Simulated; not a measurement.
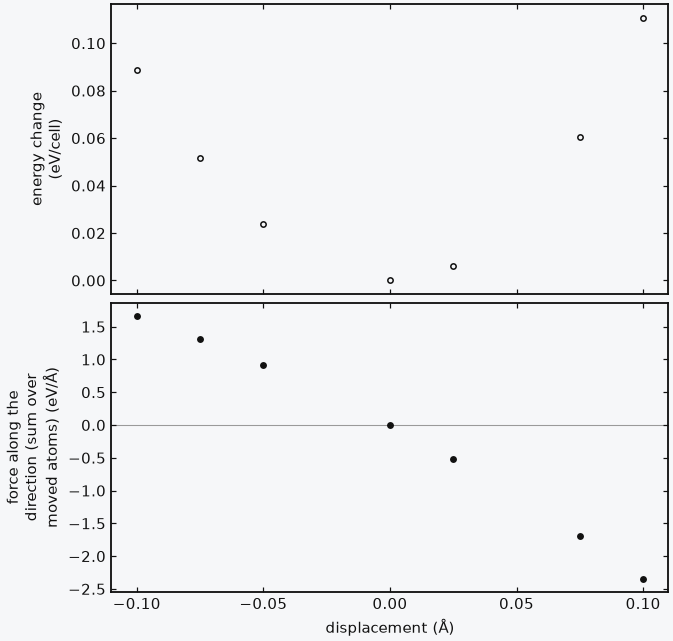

Figure. Energy change and force along the direction (sum over moved atoms) against displacement for GaP, space group P6_3mc (No. 186).

The energy rises on both sides of the starting structure, which is therefore the lowest of these points. The energy change is 0.0889 eV/cell at displacement −0.100 Å and 0.1108 eV/cell at 0.100 Å; the lowest computed point is at displacement 0.000 Å (0.0000 eV/cell). The force along the direction (sum over moved atoms) falls from 1.66 eV/Å at displacement −0.100 Å to −2.35 eV/Å at 0.100 Å, and changes sign near 0.000 Å. The harmonic force constant k (E = k x²/2 near the start) is 19.9 eV/Å².

Method: all atoms of one element of a crystal moved along a line, all else fixed, by plane-wave density functional theory with PAW datasets, free energies less that of the undisturbed cell; scalar-relativistic. Level: PBE, no spin polarisation.

wave cutoff 420 eV; k mesh 9×9×4; occupations Gaussian; smearing width 0.05 eV; k shift (0, 0, 0) (mesh steps); start as given; moved element Ga; direction (0, 0, 1) (Cartesian unit vector).

Starting cell:
```
CELL_PARAMETERS angstrom
3.84172 0.00000 0.00000
-1.92086 3.32703 0.00000
0.00000 0.00000 6.33293
ATOMIC_POSITIONS crystal
Ga 0.66667 0.33333 0.50005
Ga 0.33333 0.66667 0.00005
P 0.66667 0.33333 0.87395
P 0.33333 0.66667 0.37395
```

Keep in mind: odd k mesh can miss points on the zone edge; reference crystal is not relaxed.

Cost: 7 of the runs behind this (PBE single point; inputs of 4 atoms) took 5.7 to 8.6 s of wall time each (median 5.8 s), on one thread (processor not recorded). Launch command: `dft run input.yaml --threads 1 --pin off --max-ram 1228MiB --backend cpu --events-out ev --progress --plain --runs-dir out`. The program was a development build.
